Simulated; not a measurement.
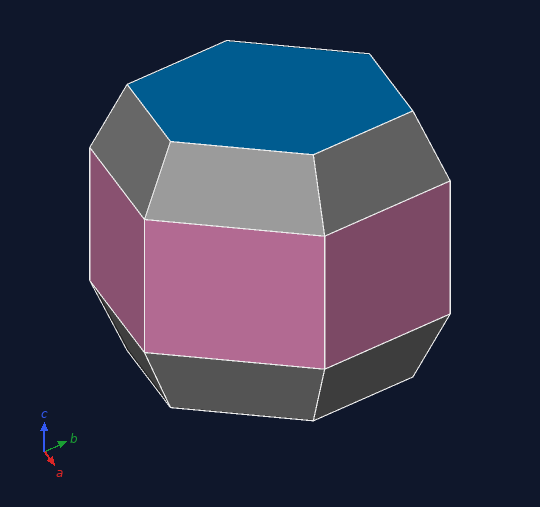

The shape was computed with the Donnay–Harker form of the Bravais–Friedel law: planes with larger spacing d grow more slowly and so show as larger faces; centring, glide planes and screw axes halve or divide d. Faces of one form share a colour. Cell of Cd: space group P6_3/mmc (No. 194), a = 2.946 Å, b = 2.946 Å, c = 5.604 Å, α = 90.00°, β = 90.00°, γ = 120.00°. Origin: coordinates from a relaxation with the program, DFT PBEsol, scalar-relativistic, plane waves, PAW. Forms under 0.4 % of the area are left out.

Q: Index the forms that can be seen.

A: pink: {100} (d = 2.55 Å, 37 % of the area); grey: {101} (d = 2.32 Å, 37 % of the area); blue: {002} (d = 2.80 Å, 26 % of the area).

The PBEsol cell relaxation behind this (2 atoms in its input) took 59 s (wall time) on one thread (processor not recorded). The program was a development build.
